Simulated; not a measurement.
The structure in question:

```xyz
4
Lattice="3.2354 0.0000 0.0000 -1.6177 2.8019 0.0000 0.0000 0.0000 5.2109" Properties=species:S:1:pos:R:3 pbc="T T T"
Zn    0.0000    1.8679    2.6037
Zn    1.6177    0.9340    5.2091
O     1.6177    0.9340    1.9768
O     0.0000    1.8679    4.5822
```

**What does this file describe?**

The structure is one of ZnO. The lattice is primitive hexagonal and the space group P6_3mc (No. 186). The structure is of the kind named wurtzite. Atoms per cell: 4 (2 Zn, 2 O). Around each Zn lie four O in a tetrahedral arrangement at 1.97 to 1.98 Å. The O atoms are each bonded to four Zn in a tetrahedral arrangement at 1.97 to 1.98 Å. The bonds build a three-dimensional framework.

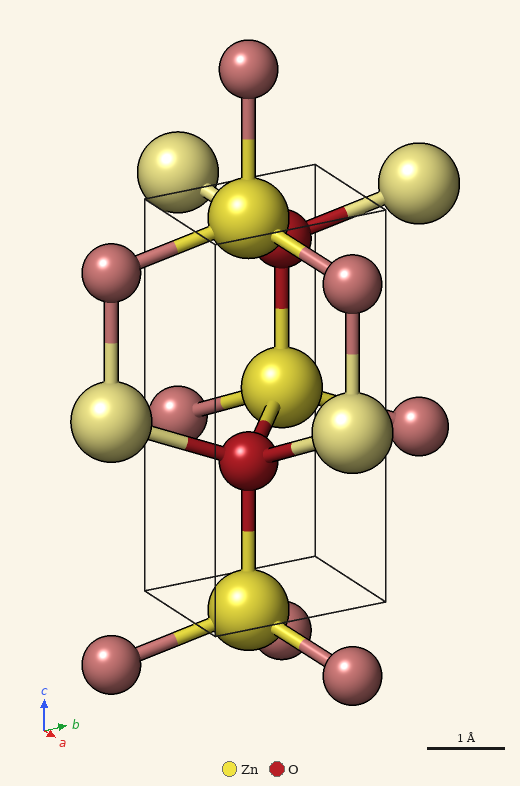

Drawn in the ball-and-stick manner and seen slightly off an axis. The parallelepiped is the conventional unit cell. Atoms of adjacent cells appear where they bond to atoms in the box, in fainter colours.

Its origin is a measured structure from the Crystallography Open Database. Earlier steps of the study may have refined or changed the cell and positions. The program was used for an electronic-structure calculation on it.
